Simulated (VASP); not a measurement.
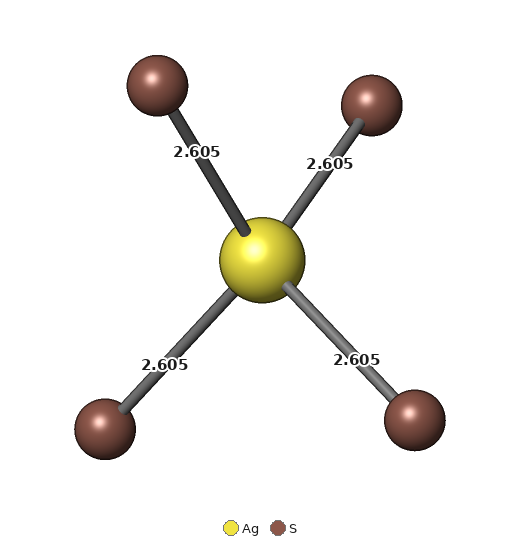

The surroundings of site Ag1 (at 0.000, 0.500, 0.250) in GaAgS₂ (I-42d), with bond lengths in Å.

The cell is taken from an entry of the Crystallography Open Database, as set up for an electronic-structure calculation.

```xyz
16
Lattice="5.7540 0.0000 0.0000 0.0000 5.7540 0.0000 0.0000 0.0000 10.2950" Properties=species:S:1:pos:R:3 pbc="T T T"
Ag    0.0000    2.8770    2.5737
Ag    0.0000    0.0000    0.0000
Ga    2.8770    0.0000    2.5737
Ga    2.8770    2.8770    0.0000
S     1.4385    4.6262    3.8606
S     4.0048    4.3155    1.2869
S     4.3155    1.1278    3.8606
S     1.7492    1.4385    1.2869
Ag    2.8770    0.0000    7.7212
Ag    2.8770    2.8770    5.1475
Ga    0.0000    2.8770    7.7212
Ga    0.0000    0.0000    5.1475
S     4.3155    1.7492    9.0081
S     1.1278    1.4385    6.4344
S     1.4385    4.0048    9.0081
S     4.6262    4.3155    6.4344
```

Bond valence s = exp((R0 − d)/b), R0 fitted to published crystal structures with b = 0.37 Å; R0 in Å: Ag+–S 2.110.

Calculate the bond-valence sum of Ag1 from the bonds drawn.

Answer. 4 × 0.262 = 1.05 v.u., against a formal valence of 1: a close match.

Further R0 (Å): Ga3+–S 2.169.

And over the whole structure?

Answer.
```
site              x, y, z  formal valence  bond-valence sum  difference
 Ag1  0.000, 0.500, 0.250              +1              1.07        0.07
 Ga1  0.500, 0.000, 0.250              +3              3.36        0.36
  S1  0.250, 0.804, 0.375              −2              2.21        0.21
```

These sums include all anions within 5 Å. The global instability index (root mean square of the differences over all atoms) is 0.24 v.u.: above 0.2, which by the usual rule of thumb marks a strained structure. The cell was not relaxed for this table, and a volume that is off by a few per cent shifts all sums together.

Cost: the PBE single point behind this (8 atoms in its input) took 5 min of wall time on one MPI rank of Intel Xeon 6975P-C (Granite Rapids). The command was `mpirun -np 1 vasp_std > vasp.out`. The host was shared with other jobs, which can slow a run.
